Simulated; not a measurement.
The structure in question:

```xyz
6
Lattice="4.8457 0.0000 0.0000 0.0000 4.8457 0.0000 0.0000 0.0000 4.8457" Properties=species:S:1:pos:R:3 pbc="T T T"
Zr    1.2114    1.2114    3.6343
Zr    3.6343    1.2114    1.2114
Zr    1.2114    3.6343    1.2114
Zr    3.6343    3.6343    3.6343
O     0.0000    0.0000    0.0000
O     2.4229    2.4229    2.4229
```

Q: Work out the structure from the coordinates.

A: The formula is Zr2O. It is primitive cubic, space group Pn-3m (No. 224). Its structure type: cuprite (Cu₂O) type. Cell content: 4 Zr, 2 O, that is 2 formula units. Zr bonds to two O in a linear arrangement at 2.10 Å. Each O has four Zr in a tetrahedral arrangement at 2.10 Å. Some metal-metal contacts may not be counted. The bonds build a three-dimensional framework.

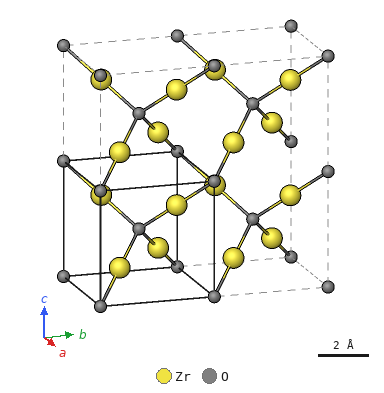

The image is a ball-and-stick drawing of a crystal, viewed slightly off an axis. The picture spans 1×2×2 cells, one conventional unit cell being drawn with solid lines.

The starting point was a structure listed in the Materials Project. Relaxation method: unnamed code, DFT r2SCAN, scalar-relativistic, plane waves, PAW.

A run of the r2SCAN cell relaxation behind this (6 atoms in its input) took 83 s of wall time on one thread of Arm Neoverse V1, with a peak memory of 0.64 GiB. Command: `dft run input.yaml --threads 1 --pin off --max-ram 2560MiB --backend cpu --events-out ev --progress --plain --runs-dir out`. The host was shared, and the program was a development build.
